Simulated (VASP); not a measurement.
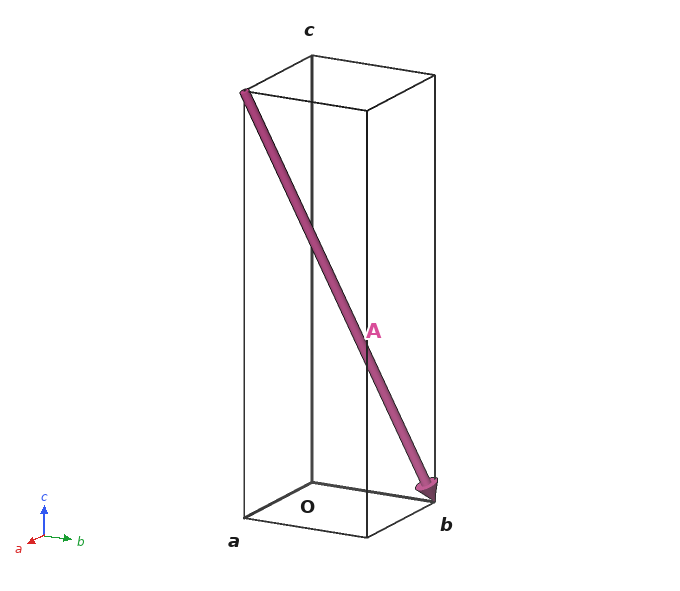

The arrow starts at a corner of the unit cell and ends on its surface; where a tip isn't a corner, dashed lines run from it parallel to the axes. Crystal: La2TeO2, an entry of the Crystallography Open Database, as set up for an electronic-structure calculation. Symmetry computed with spglib at a tolerance of 0.002 Å; standard conventional cell.

a = 4.113 Å, b = 4.113 Å, c = 13.080 Å, α = 90.00°, β = 90.00°, γ = 90.00°.

**Give [uvw] of the arrow.**

Arrow A runs from (1, 0, 1) to (0, 1, 0), so [−1 1 −1].

**How long is the vector ua + vb + wc?**

14.315 Å.

The PBE single point behind this (5 atoms in its input) took 13 min of wall time on one MPI rank of Intel Xeon Platinum 8488C (Sapphire Rapids). The host was shared with other jobs, which can slow a run.
